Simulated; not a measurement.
## Ba2Bi3: band-structure calculation

System: Ba2Bi3 (Immm, 5 atoms in the cell).
Method: DFT with r2SCAN, PAW plane waves, no spin polarisation.

The structure derives from an entry of the Crystallography Open Database. It belongs to a series of runs on one base structure; here: semilocal partner. Figures and captions count atoms from 1; the log counts them from 0 in places.

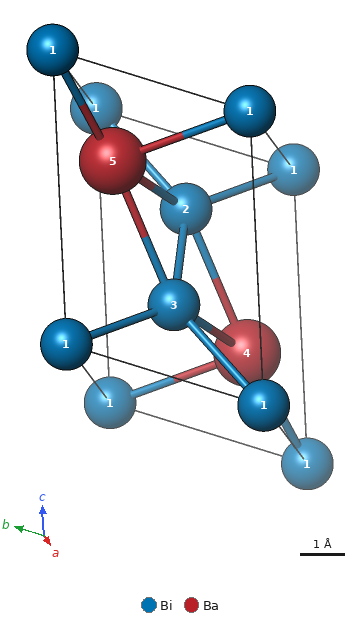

*The structure as given in the input (ball-and-stick view of the cell of the calculation, seen at an oblique angle; atoms are numbered from 1 in the order of the input).*

**Summary**

- outcome: converged
- space group (tolerance 0.01 Å): Immm (71)
- electrons treated: 65
- free energy: −49166.7217 eV
- Fermi energy: 9.339 eV
- pressure: 1.24 GPa
- electronic character: metal
- largest force (length of the vector): 0.047 eV/Å
- hardware: 1 thread of an Arm (aarch64) CPU, shared host
- wall time: 2.5 min
- peak memory: 1.1 GiB

**Notes**

Spin–orbit coupling is left out, which matters for Bi.

**The input**
```yaml
crystal:
  lattice:
    - [-2.40148, 3.981535, 4.974801]
    - [4.80296, 0.0, 0.0]
    - [2.40148, 3.981535, -4.974801]
  atoms:
    - { symbol: Bi, position: [0.0, 0.0, 0.0] }
    - { symbol: Bi, position: [0.7032, 0.5, 0.7032] }
    - { symbol: Bi, position: [0.2968, 0.5, 0.2968] }
    - { symbol: Ba, position: [0.7245, 0.2245, 0.2755] }
    - { symbol: Ba, position: [0.2755, 0.7755, 0.7245] }
  symmetry: { tolerance: 0.0003 }
kpoints:
  mp_grid: { grid: [8, 8, 8], shift: [0, 0, 0] }
  band_path:
    path:
      - [0.0, 0.0, 0.0]
      - [0.5, 0.0, -0.5]
      - [0.30825679, 0.38348643, -0.30825679]
      - [-0.30825679, 0.61651357, 0.30825679]
      - [0.0, 0.0, 0.0]
      - [0.41013625, 0.0, 0.41013625]
      - [0.58986375, 0.0, -0.41013625]
      - [0.5, 0.0, -0.5]
      - [0.0, 0.0, 0.0]
      - [0.0, 0.5, 0.0]
      - [0.25, 0.5, 0.25]
    npoints: 6
magnetization:
  spin_polarized: false
scf:
  occupations: { method: fermi_dirac, width: 0.0219 }
  lower_state_search: "off"
  max_iter: 200
hamiltonian:
  pseudopotentials: { kind: paw }
  xc: r2scan
basis:
  ecutwfc: 500
  fft_grid_basis: typed
output:
  forces: true
  stress: true
  eigenvalues: true
  bader: true
  populations: true
  elf: true
  write_potential: true
  volumetric_format: npy
  dos:
    e_range: [-12, 8]
    de: 0.05
    projected: { site_lists: { Ba: [Ba], Bi: [Bi] } }
checkpoint:
  read: saved_state
```

**The program's output**
```
Engine: dft, aarch64-unknown-linux-gnu
Pseudopotentials: kind: paw
Pseudopotential: Bi, paw, valence charge 15, recommended cutoff 500 eV (meta_gga), Bi.paw
Pseudopotential: Ba, paw, valence charge 10, recommended cutoff 500 eV (meta_gga), Ba.paw
Functional definition: r2SCAN
  parameter k0 = 0.174
  parameter k1 = 0.065
  parameter a1 = 4.9479
  exchange = r2scan_x(k0 = k0, k1 = k1, a1 = a1)
  correlation = r2scan_c
Crystal: 5 atoms, lattice volume = 190.268 Å³
Basis set: ecut = 500 eV, 4821 PW (Γ), exchange–correlation on 200×144×200 points (64 copies of the dense FFT grid, shifted against one another)
Bands: 39, of which v1, the nominal top of the filled ones, is band 33 counted from 1 (32 counted from 0)
Symmetry: 8 space group operations
Space group: Immm (ITA 71), of the structure as read, at distance tolerance 1.7e-3 Å
k-points: 95 of 512
Non-local potential: Bi, projectors of the file, l = 0: 2, l = 1: 2, l = 2: 2, l = 3: 2
Non-local potential: Ba, projectors of the file, l = 0: 3, l = 1: 2, l = 2: 2, l = 3: 2
PAW form: soft (Blöchl's): semilocal exchange-correlation on the pseudo side does not see the compensation charge
PAW frozen core: Bi, regenerated for the run's functional (the file was generated under x = pbe(κ = 0.804, μ = 0.2195149727645171), c = pbe(β = 0.06672455060314922))
PAW frozen core: Ba, regenerated for the run's functional (the file was generated under x = pbe(κ = 0.804, μ = 0.2195149727645171), c = pbe(β = 0.06672455060314922))
PAW one-centre angular grid: Bi, 590 points (default); XC on 160 Gauss nodes
PAW one-centre angular grid: Ba, 302 points (default); XC on 160 Gauss nodes
Initial density: read from a saved state, or passed on in memory by an earlier SCF of this step, an earlier step, the calling program or the single point that the run made first
Initial wavefunctions: pseudopotential atomic-orbital guess
Functional: x = r2scan, c = r2scan; τ floored in thin density (d = 2e-4 eV/Å³)
iter 1 solved again at ethr=4.53e-6 eV; its pass at ethr=3.10e-3 eV (dr2=2.94e-3 eV) is discarded
SCF iter   1: F=-49166.720800 eV  HF=-49166.720088 eV  |F-HF|=7.11e-4  |Δ(HF+E_count)|=         —  Δρ=8.53e-4  dr2=2.51e-3  dr2_τ=3.88e-4  ethr=4.53e-6  ⟨swp⟩=3.0  Hψ=29540  notcnv=0
preconditioner: auto → Kerker (q_TF=auto, 2.281 Å⁻¹)  [metal: Δε(μ)=0.025 eV  Ē_g=10.607 eV  σ=0.022 eV  W_gap=0.27  n_scr=40 (ndim 8)  ℏωp=15.0 eV  f_vac=0.000  D(μ)=3.31/eV (n_scr^D=16)]
SCF iter   2: F=-49166.721255 eV  HF=-49166.721531 eV  |F-HF|=2.77e-4  |Δ(HF+E_count)|=   1.44e-3  Δρ=5.52e-4  dr2=1.23e-3  dr2_τ=3.48e-5  ethr=3.85e-6  ⟨swp⟩=2.0  Hψ=5424  notcnv=0
SCF iter   3: F=-49166.721548 eV  HF=-49166.721530 eV  |F-HF|=1.87e-5  |Δ(HF+E_count)|=   1.73e-6  Δρ=1.19e-4  dr2=6.11e-5  dr2_τ=2.29e-6  ethr=1.89e-6  ⟨swp⟩=2.0  Hψ=5102  notcnv=0
SCF iter   4: F=-49166.721712 eV  HF=-49166.721710 eV  |F-HF|=2.20e-6  |Δ(HF+E_count)|=   1.80e-4  Δρ=4.87e-5  dr2=7.07e-6  dr2_τ=1.53e-7  ethr=9.40e-8  ⟨swp⟩=2.1  Hψ=5416  notcnv=0
SCF iter   5: F=-49166.721713 eV  HF=-49166.721713 eV  |F-HF|=4.57e-7  |Δ(HF+E_count)|=   3.27e-6  Δρ=1.20e-5  dr2=4.14e-7  dr2_τ=2.86e-8  ethr=1.09e-8  ⟨swp⟩=2.1  Hψ=5222  notcnv=0
SCF iter   6: F=-49166.721714 eV  HF=-49166.721714 eV  |F-HF|=1.41e-8  |Δ(HF+E_count)|=   5.81e-7  Δρ=3.98e-6  dr2=7.60e-8  dr2_τ=7.41e-10  ethr=1.54e-10  ⟨swp⟩=12.6  Hψ=32718  notcnv=0
SCF 1 converged in 6 iterations: F = -49166.721714 eV  dr2 = 7.60e-8
  greatest PAW one-centre occupation: 0.986 electrons in one spin orbital (limit 2), on the Bi atom at site 0 (counted from 0), in its partial waves of l = 2
NSCF: frozen V_eff on 61 k-points
SCF converged after 6 iterations
Free energy (F): -49166.721714 eV
Harris-Foulkes:  -49166.721714 eV  (|F-HF|=1.41e-8)
Internal energy: -49166.716679 eV  (E = F + TS)
E sigma→0 (E₀):  -49166.719196 eV
Entropy (-TS):   -0.005035 eV (-1.007 meV/atom)
Fermi energy:    9.338899 eV
--- Per-component energies (eV) ---
  E_band       = -450.932687
  E_kinetic    = 1245.495071
  E_local      = -5580.752497  (includes V_loc(G=0)·N_el)
  E_nonlocal   = 1790.815818
  E_hartree    = 1885.361053
  E_xc         = -736.416759
  E_vxc        = -764.095889  (∫ρ·V_xc dr)
  E_paw        = -42570.993903  (= ΣΔE_a)
  E_vpaw       = -959.964656  (= ΣTr[D̂ρ^β])
  E_aug_tail   = -0.000846  (compensation charges beyond the density's cutoff)
  E_vtau       = 46.841521  (kinetic-family band-sum trace: ∫τ·v_τ [+ j·A + Jᵃ·Aᵃ] dr)
  E_ewald      = -5202.992089
  E_core_change = 2.767473  (= ΣΔE_core)
  E_smearing   = -0.005035  (= −TS)
  E_closure    = 0.000000  (closes the sum)
  Σ components = -49166.721714   (vs F -49166.721714, Δ=0.00e0)
--- Forces (eV/Å), atoms counted from 1 ---
  atom   1  Bi    -0.00000000    -0.00000000     0.00000000
  atom   2  Bi     0.00000000     0.04710212    -0.00000000
  atom   3  Bi    -0.00000000    -0.04710212     0.00000000
  atom   4  Ba    -0.00000000    -0.00000000    -0.04711337
  atom   5  Ba     0.00000000     0.00000000     0.04711337
  max |Σ_I F_I| component: 6.94e-18 eV/Å
--- Stress (GPa, compression-positive) ---
        1.021789      -0.000000      -0.000000
       -0.000000       0.356790      -0.000000
       -0.000000      -0.000000       2.330847
  P = ⅓ Tr σ = 1.2365 GPa (12.365 kbar)
--- Band table (eV; the first three rows and the last of 95) ---
  k-point 0: bands = ["-19.6223", "-19.5964", "-13.9576", "-13.9323", "-13.7649", "-13.7554", "-13.7111", "-13.6640", "-13.6229", "-13.5395", "-13.5248", "-13.5209", "-13.4814", "-13.4401", "-13.4336", "-13.4180", "-13.4007", "-4.6663", "-4.5947", "-4.4825", "-4.3815", "-4.3598", "-4.3531", "-2.7668", "-0.9484", "-0.3590", "6.6658", "7.3640", "7.6301", "7.8111", "8.3649", "8.4982", "8.7425", "9.9756", "10.7073", "12.0725", "12.1705", "12.9856", "13.1039"]
  k-point 1: bands = ["-19.6213", "-19.5972", "-13.9584", "-13.9318", "-13.7649", "-13.7554", "-13.7103", "-13.6658", "-13.6186", "-13.5395", "-13.5244", "-13.5241", "-13.4818", "-13.4403", "-13.4333", "-13.4193", "-13.3996", "-4.6730", "-4.5908", "-4.5069", "-4.3815", "-4.3757", "-4.3545", "-2.6878", "-1.0782", "-0.2094", "6.7229", "7.0427", "7.5665", "7.6971", "8.5723", "8.6920", "8.7039", "10.1515", "10.6952", "11.6990", "12.1177", "13.0889", "13.1680"]
  k-point 2: bands = ["-19.6185", "-19.5996", "-13.9603", "-13.9305", "-13.7648", "-13.7556", "-13.7080", "-13.6704", "-13.6067", "-13.5394", "-13.5343", "-13.5224", "-13.4828", "-13.4409", "-13.4327", "-13.4220", "-13.3975", "-4.6908", "-4.5908", "-4.5526", "-4.4079", "-4.3813", "-4.3582", "-2.4852", "-1.3140", "0.0585", "6.5677", "6.8824", "7.4006", "7.4592", "8.5289", "8.7759", "9.2655", "10.4023", "10.7275", "11.3218", "12.0879", "12.6696", "13.0469"]
  k-point 94: bands = ["-19.6118", "-19.6046", "-13.9576", "-13.9316", "-13.7646", "-13.7552", "-13.7107", "-13.6633", "-13.6225", "-13.5452", "-13.5246", "-13.5209", "-13.4821", "-13.4391", "-13.4343", "-13.4179", "-13.4016", "-5.0222", "-4.7285", "-4.4293", "-4.4144", "-4.3360", "-4.3241", "-2.0253", "-0.6242", "-0.6194", "5.8430", "7.0433", "7.2578", "8.1706", "8.5184", "9.3739", "9.5301", "9.5420", "10.6953", "10.8659", "11.8237", "12.1778", "12.6114"]
--- Löwdin populations: 5 sites ---
  site symbol       q [e]
     0     Bi     15.6172
     1     Bi     15.9718
     2     Bi     15.9718
     3     Ba      8.3611
     4     Ba      8.3611
  spilling = 0.011031 (of n_electrons = 65.000000)
--- Bader charges: 5 sites ---
  site symbol  charge [e]  shift [e]
     0     Bi     -0.5565     0.0000
     1     Bi     -0.9730     0.0000
     2     Bi     -0.9730     0.0000
     3     Ba      1.2513     0.0000
     4     Ba      1.2513     0.0000
  estimated error of the sums over rays = 5.8e-4 e
```

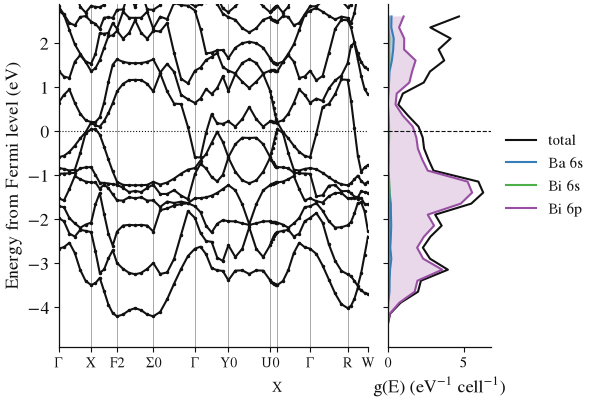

*Band structure along Γ–X–F2–Σ0–Γ–Y0–U0–X–Γ–R–W and density of states (projected on Löwdin-orthogonalised atomic shells), with energies from the Fermi level.*

Bands cross the Fermi level: a metal at this level of theory.

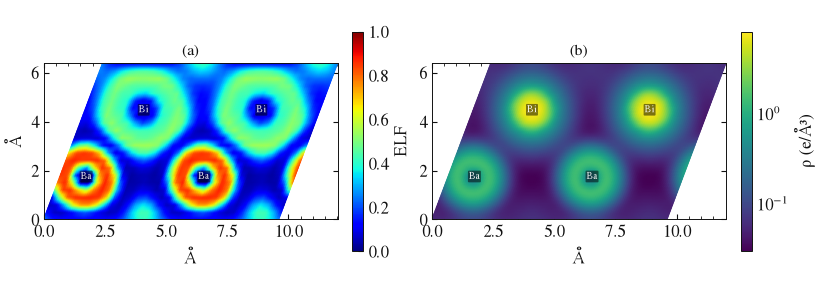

*(a) electron localisation function; (b) valence pseudo-density on the plane of lattice vectors 2 and 3 of the input at fractional height 0.703 along vector 1, 2 × 1 cells, interpolated from points about 0.3 Å apart.*

The plane passes within 0.2 Å of Bi and Ba sites. The density in this plane falls to 0.03 e/Å³ at its lowest. The fields are smooth PAW fields, not the true ones close to the nuclei.

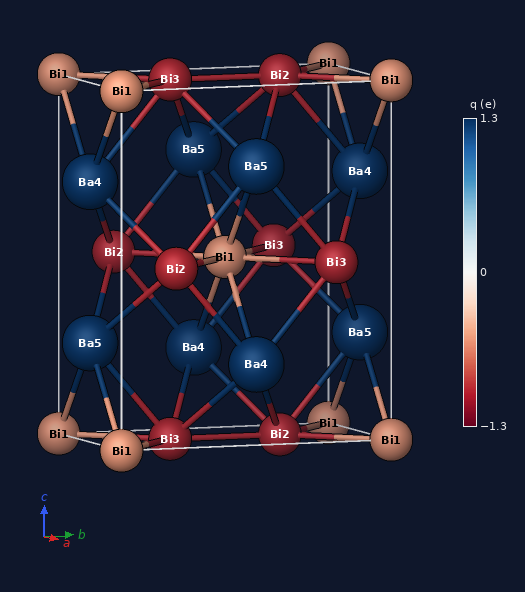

*Bader charges, as the colour of each atom (ball-and-stick view of the cell 2 times as large as that of the calculation, set on its symmetry axes, seen slightly off an axis; atoms are numbered from 1 in the order of the input).*

By element: Bi −0.97 to −0.56 and Ba +1.25 e.
